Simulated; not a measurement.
```xyz
6
Lattice="4.2982 0.0000 0.0000 0.0000 4.2982 0.0000 0.0000 0.0000 4.2982" Properties=species:S:1:pos:R:3 pbc="T T T"
Cu    1.0746    1.0746    1.0746
Cu    1.0746    3.2237    3.2237
Cu    3.2237    3.2237    1.0746
Cu    3.2237    1.0746    3.2237
O     0.0000    0.0000    0.0000
O     2.1491    2.1491    2.1491
```

Space group Pn-3m; a structure taken from a database or generated by program, which may or may not match a known phase; computed pressure about −4 GPa in this cell; computed without spin polarisation.

These are results of DFT r2SCAN, scalar-relativistic, plane waves, PAW, not measurements.

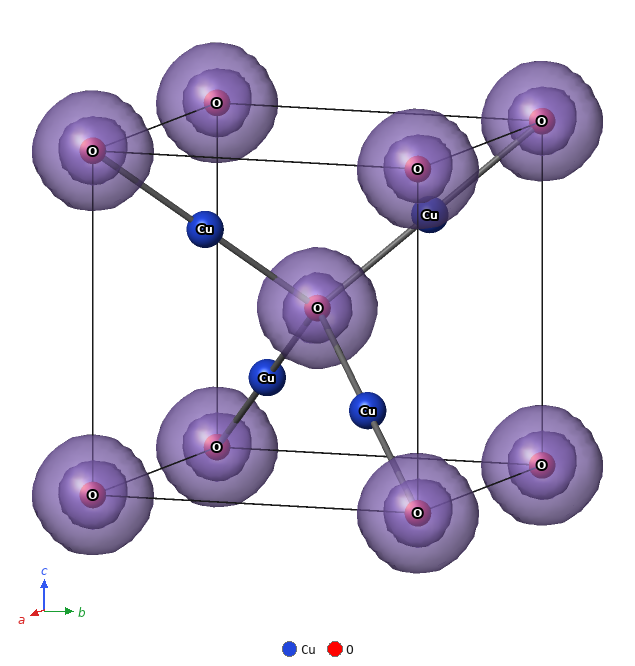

Cu2O. Isosurface of the ELF at 0.75 (purple), seen slightly off an axis. Only the valence region is drawn (cores and ρ < 0.01 e/Å³ removed). Sticks mark near contacts.

**Describe the localisation domains.**

The surface consists of two regions wrapped around O (the valence shell of each), counted in one cell of 6 atoms. Regions shared between cells count once.

Values along some short contacts:
Cu–O (1.86 Å): the ELF peaks at about 0.85 in the valence shell of O, 0.6 Å from its nucleus, and is about 0.20 at the midpoint; no shared electron pair shows on this line.

**How much charge does the calculation move between the atoms?**

Electrons move from Cu towards O. Bader charges: Cu +0.57 and O −1.14 e.

Cost: the r2SCAN single point behind this (6 atoms in its input) took 1.9 min of wall time on one thread of Arm Neoverse V2, with a peak memory of 0.62 GiB. Launch command: `dft run input.yaml --threads 1 --pin off --max-ram 2560MiB --backend cpu --events-out ev --progress --plain --runs-dir out`. The host was shared, so the time is rough. The program was a development build.
